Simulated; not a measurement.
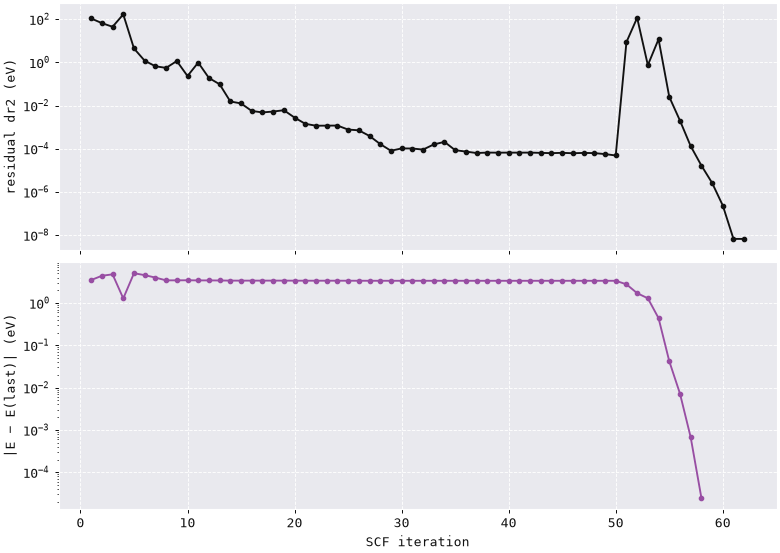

Plot: SCF iterations of a calculation: density residual dr2, distance of the Harris–Foulkes energy from its last value. The run: Co3O4 (Fd-3m, 14 atoms in the cell), by DFT, r2SCAN, PAW, plane waves, scalar-relativistic; cutoff 500 eV, 3×3×3 k-mesh, Fermi–Dirac smearing of 0.05 eV, collinear spins. Setting under test: the moments of the best typed start, symmetry off, no search for lower states. Energy differences below 3 × 10⁻⁶ eV aren't drawn. dr2 is the charge part; the magnetisation has a residual of its own.

Converged, in 62 iterations. Up to iteration 50 density mixing fails to converge: the residual stalls around 7 × 10⁻⁵ from about step 29 on. After iteration 50 the program gave up density mixing and went on by direct minimisation of the free energy, which closed the SCF. The program keeps the magnetisation out of the quasi-Newton mixer until iteration 3 and then restarts the mixer with it. The residual starts near 100 and ends near 7 × 10⁻⁹ eV.

Time and hardware: the run behind this (14 atoms in its input) took 13 min of wall time on 4 threads of Arm Neoverse V1, with a peak memory of 2 GiB. The host was shared with other jobs. The program was a development build.
